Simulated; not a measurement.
Given this structure:

```
B N
1.0
     2.56397    0.00000    0.00000
    -1.28199    2.22046    0.00000
     0.00000    0.00000   12.81084
B N
6 6
Cartesian
  0.0000 1.4803 0.7846
  0.0000 0.0000 11.2520
  1.2820 0.7402 2.8781
  0.0000 1.4803 7.0651
  0.0000 0.0000 4.9716
  1.2820 0.7402 9.1585
  0.0000 1.4803 5.4949
  0.0000 0.0000 3.4015
  1.2820 0.7402 7.5884
  0.0000 1.4803 11.7754
  0.0000 0.0000 9.6819
  1.2820 0.7402 1.3080
```

Summarise the structure in words.

Formula: BN. Space group: P3m1 (No. 156). Lattice: primitive hexagonal. Atoms per cell: 12 (6 B, 6 N). Neighbours within bonding distance: B 3 to 4 (mean 3.8) and N 3 to 4 (mean 3.8).

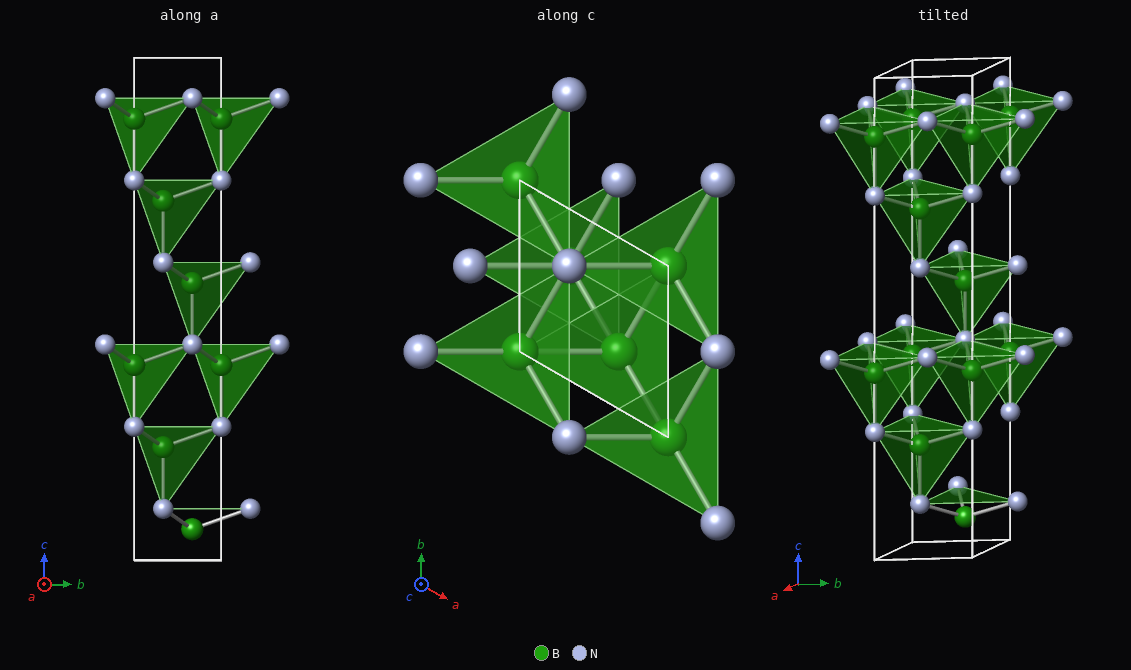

A polyhedral rendering, viewed along the a axis, along the c axis and slightly off an axis. The conventional unit cell is drawn as a box. Some neighbours outside the box are added.

The structure was taken from a structure listed in the Materials Project. The crystal was then opened or pressed together across a cut. It was the input of a calculation with the program.

At this level of theory the run's own cell isn't at rest (stretched, at -19 GPa and forces up to 1.7 eV/Å), so its distances can differ from those at equilibrium, the more so the softer the solid.

Run time: the LDA single point behind this (12 atoms in its input) took 1.9 s (wall time) on 2 threads of Intel Xeon 6975P-C (Granite Rapids), with a peak memory of 0.38 GiB. Command: `dft run input.yaml --threads 2 --pin off --max-ram 5120MiB --backend cpu --events-out ev --progress --plain --runs-dir out`. The host was shared, and the program was a development build.
